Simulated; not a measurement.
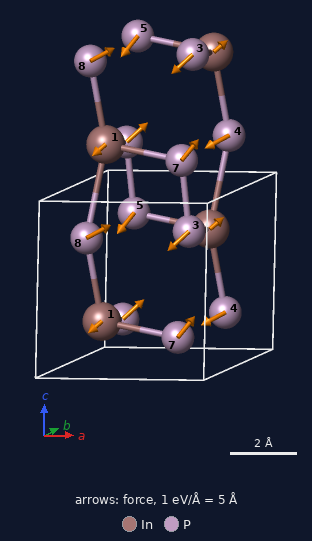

Starting geometry of a crystal of InP₃ (built on the database_166 type) with the computed forces as orange arrows. The picture is a ball-and-stick view of the cell of the calculation, repeated 1 × 1 × 2 with one cell outlined, seen slightly off an axis.

Case: structure reported for this formula (R-3m, No. 166).

Computed with an electronic-structure code, DFT PBE, scalar-relativistic, plane waves, PAW. Settings: plane-wave cutoff 420 eV; k-point mesh 6 × 6 × 6; occupations gaussian; smearing width 0.1 eV; no spin polarisation; cell and atoms relaxed; force threshold 0.01 eV/Å; at most 80 steps.

Question: Is this structure relaxed? If not, where do the atoms go?

Answer: It isn't relaxed: the largest force vector, on P atoms, is 0.18 eV/Å. The final displacements have little in common with the starting forces (cosine between the two patterns −0.23). Over 4 accepted moves (5 points after the start) the energy falls by 8.8 meV per atom. The largest force component goes from 0.17 to 0.0085 eV/Å. Pressure: 3.09 GPa at the start and 0.04 GPa at the end. The SCF was repeated once at an unchanged geometry on a basis and grid sized afresh for the cell, which shifted the energy by 0.3 meV per atom at most. The largest moves relative to the cell, 0.044 Å, are those of In atoms. Largest moves by element: In 0.044 Å, P 0.017 Å. The drawn cell changes as follows: a = b = c 5.418 → 5.512 Å (+1.7 %), α 86.9° → 86.1°, β 86.9° → 86.1°, γ 86.9° → 86.1°; the volume changes by +5.1 %. Near-neighbour distances that change, for instance: In–P 2.636 → 2.683 Å, In–P 2.898 → 2.940 Å, P–P 2.205 → 2.220 Å. The space group stays R-3m (No. 166).

Time and hardware: the PBE cell relaxation behind this (8 atoms in its input) needed 35 s of wall time on one thread of Intel Xeon 6975P-C (Granite Rapids), with a peak memory of 0.51 GiB. The command was `dft run input.yaml --threads 1 --pin off --max-ram 2560MiB --backend cpu --events-out ev --progress --plain --runs-dir out`. The host was shared, so the time is rough. The program was a development build.
